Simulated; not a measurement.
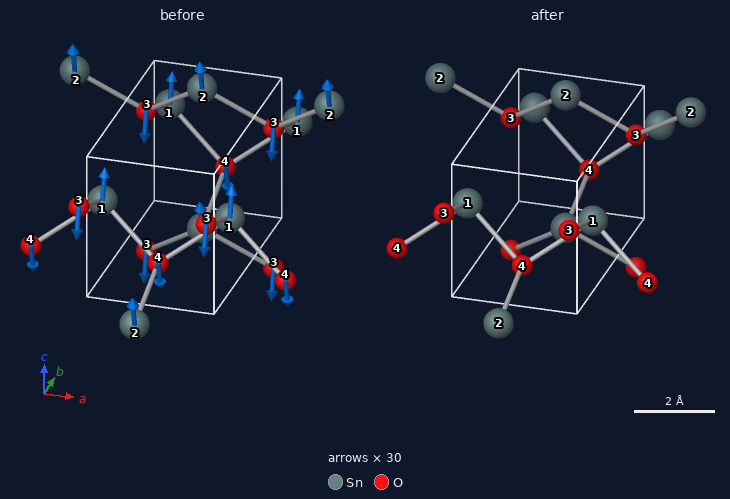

The structure of solid SnO (set up in Pmn2_1) before (left) and after (right) a relaxation, at one scale. The blue arrows give the displacements (the part carried along by the change of the cell is left out), 30 times their true length.

Style: ball-and-stick. Shown: the cell of the calculation, from a free direction.

Case: relaxed again under DFT LDA, scalar-relativistic, plane waves, PAW.

The calculation used DFT LDA, scalar-relativistic, plane waves, PAW. Settings: plane-wave cutoff 420 eV; k-point mesh 8 × 6 × 6; occupations gaussian; smearing width 0.02 eV; no spin polarisation; cell and atoms relaxed; force threshold 0.005 eV/Å; at most 50 steps.

Q: What changed between the two?

A: The largest moves relative to the cell, 0.029 Å, are those of Sn1, Sn2, O3 and O4. O4 goes roughly along −c. By element the largest moves are O 0.029 Å, Sn 0.029 Å. Cell: a 3.346 → 3.292 Å (−1.6 %), b 5.712 → 5.676 Å (−0.6 %), c 3.921 → 3.710 Å (−5.4 %). Volume −7.5 %. Some distances before and after: Sn1–O3 2.149 → 2.117 Å, Sn1–O4 2.162 → 2.135 Å. The space group stays Pmn2_1 (No. 31). The energy falls by 16.0 meV per atom in 10 accepted moves (14 points after the start). The largest force component goes from 0.6 to 0.00037 eV/Å. The pressure goes from −4.56 to 0.00 GPa. The line search rejected the trial step at point 12 of the run, counted from 0. At 3 points the geometry stayed and the basis and grid were re-selected for the new cell (energy shift of 2.9 meV per atom at most each time). The run took 7.4 min on 1 thread of Intel(R) Xeon(R) Processor @ 2.50GHz (Skylake/Cascade Lake), with other jobs on the host, peak memory 0.47 GiB.
